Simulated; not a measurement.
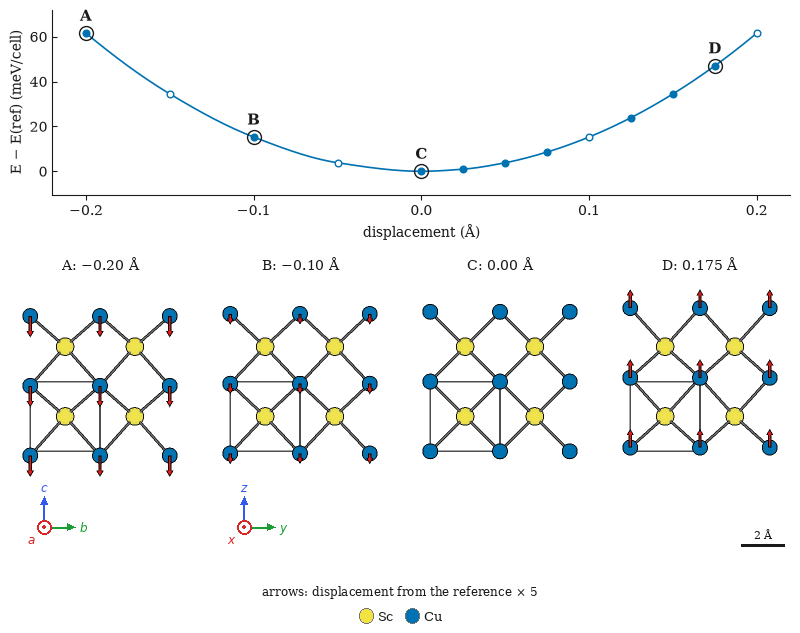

Energy scan for a crystal of ScCu (Pm-3m), in which the whole Cu sublattice is shifted rigidly, along Cartesian [0 0 1], all else fixed. The lettered frames are marked on the plot. Hollow markers are points alike by symmetry, not computed again. The picture is a ball-and-stick view of the cell of the calculation, repeated 3 × 2 × 2 with one cell outlined, seen along the a axis. Red arrows: displacements from the reference.

The calculation used an electronic-structure code, DFT PBEsol, scalar-relativistic, plane waves, PAW. Settings: plane-wave cutoff 420 eV; k-point mesh 14 × 14 × 14; occupations gaussian; smearing width 0.15 eV; no spin polarisation. Energies (free energies at the smearing named) are counted from the cell as listed in its source, which wasn't relaxed.

Q: What does the scan show?

A: Of the computed points the lowest is at the displacement 0.00 Å, 0.0 meV/cell. A fit over the points gives a curvature at zero of about 3 eV/Å² per cell. The well is symmetric. At the highest point the shortest interatomic distance is 2.71 Å, against 2.82 Å in the reference. The distortion takes the space group from Pm-3m to P4mm.

The computed points:

```
displacement (Å)  E − E(ref) (meV/cell)
          −0.200                   61.5
          −0.150                   34.5
          −0.100                   15.3
          −0.050                    3.8
           0.000                    0.0
           0.025                    1.0
           0.050                    3.8
           0.075                    8.6
           0.100                   15.3
           0.125                   23.9
           0.150                   34.5
           0.175                   47.0
           0.200                   61.5
```

Points that are alike by symmetry were computed once.

Run times: 9 of the runs behind this (PBEsol single point; inputs of 2 atoms) took 2.1 to 11 s of wall time each (median 7.4 s), on one thread of Intel Xeon 6975P-C (Granite Rapids). Launch command: `dft run input.yaml --threads 1 --pin off --max-ram 2560MiB --backend cpu --events-out ev --progress --plain --runs-dir out`. The hosts were shared, and the program was a development build.
